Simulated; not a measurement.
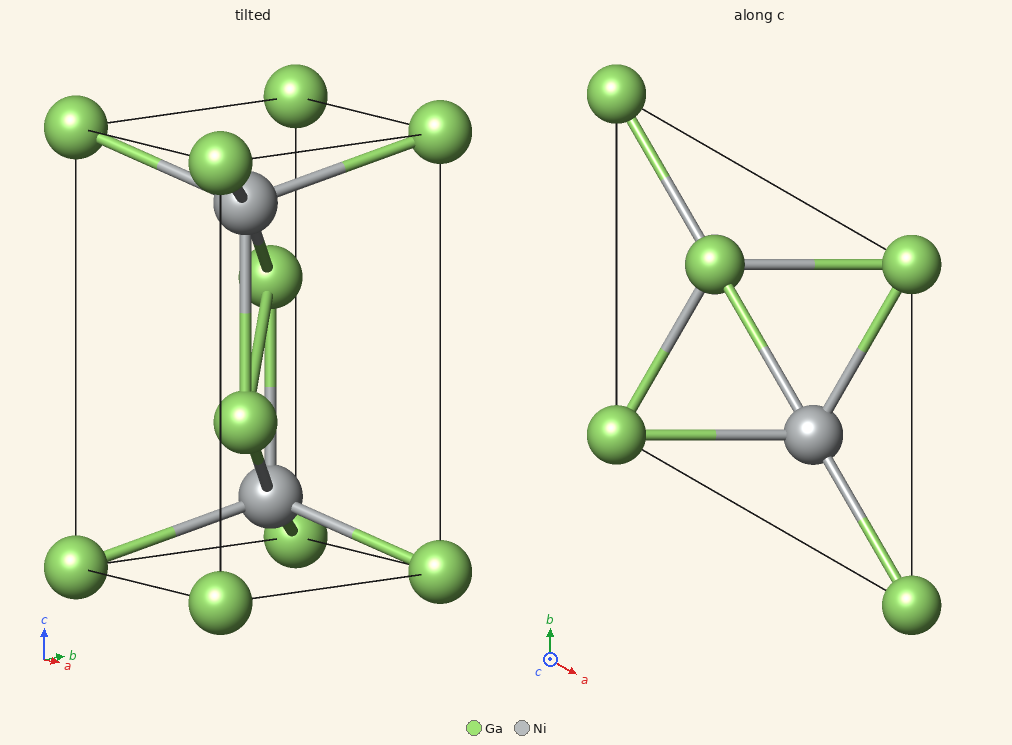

Ball-and-stick representation of a periodic structure, projected slightly off an axis and along the c axis. The parallelepiped is the conventional unit cell. Cell: a = 4.08 Å, b = 4.08 Å, c = 4.92 Å, α = 90.00°, β = 90.00°, γ = 120.00°.

Origin of the cell: a structure as deposited in the Crystallography Open Database. Earlier steps of the study may have refined or changed the cell and positions. The program was used for an electronic-structure calculation on it.

**Characterise what is shown.**

The solid is Ga$_{3}$Ni$_{2}$. Space group: P-3m1 (No. 164). Lattice: primitive hexagonal. The cell has 5 atoms, namely 3 Ga, 2 Ni. Each Ni has eight Ga and three Ni (about 2.5 to 2.6 Å to Ga, 2.7 Å to Ni). Ga takes two kinds of site: 1a with six Ni at about 2.5 Å; 2d with five Ni and three Ga (about 2.5 to 2.6 Å to Ni, 2.7 Å to Ga). The bonds build a three-dimensional framework.

Results below were computed with DFT PBE, scalar-relativistic, plane waves, PAW; the settings were E_cut = 420 eV, a 12×12×8 k-point grid, Gaussian smearing of 0.1 eV, no spin polarisation (a spin-restricted run, not always the ground state).

**How large a gap does the method give, if there is one?**

No gap: in this calculation bands cross the Fermi level.

**How charged are the atoms, by the Bader scheme?**

Ga +0.27 to +0.32 e; Ni -0.43 e.

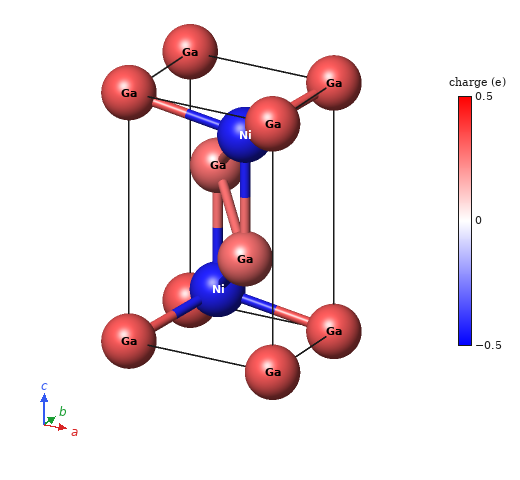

The atoms coloured by those charges. The run's cell of 5 atoms is drawn.

**Is this the optimised geometry for these settings?**

Yes. All forces vanish to within 0.01 eV/Å. The pressure is 0.0 GPa, close to zero.

The PBE single point behind this (5 atoms in its input) took 84 s of wall time on one thread of Intel Xeon 6975P-C (Granite Rapids), with a peak memory of 0.78 GiB. Command: `dft run input.yaml --threads 1 --pin off --max-ram 2560MiB --backend cpu --events-out ev --progress --plain --runs-dir out`. The host was shared, so the time is rough. The program was a development build.
